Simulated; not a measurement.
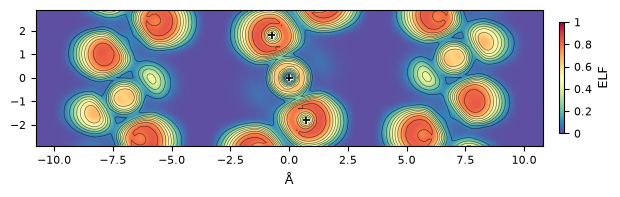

The ELF on a plane through atoms (crosses mark nuclei in the plane).

Computed with an electronic-structure code, Kohn-Sham DFT of a periodic cell, LDA, built-in PAW.

Candidates:
A. TiO₂, a = 2.95 Å, b = 2.95 Å, c = 20.66 Å, α = 90.00°, β = 90.00°, γ = 120.00°. Space group R-3m; a cell that goes back to a database of computed crystals (as listed there, or changed since), not necessarily the ambient phase; computed pressure about −3 GPa in this cell.
B. Cd₂TeSe, a = 4.50 Å, b = 4.50 Å, c = 6.33 Å, α = 90.00°, β = 90.00°, γ = 90.00°. Space group P-4m2; a cell that goes back to a database of computed crystals (as listed there, or changed since), not necessarily the ambient phase; computed pressure about −3 GPa in this cell.

Which candidate gave the map?

Answer. Candidate A: TiO₂ on the (111) plane of the conventional cell, which holds Ti and O. Ti–O (1.95 Å): the ELF peaks at about 0.80 in the valence shell of O, 0.6 Å from its nucleus, and is about 0.20 at the midpoint; no shared electron pair shows on this line.

Wall time of the runs: LDA single point (3 atoms), 10 s; LDA band structure (4 atoms), 44 s. They ran on one thread of Intel Xeon at 2.3 GHz. This isn't a like-for-like benchmark. The hosts were shared, and the program was a development build.
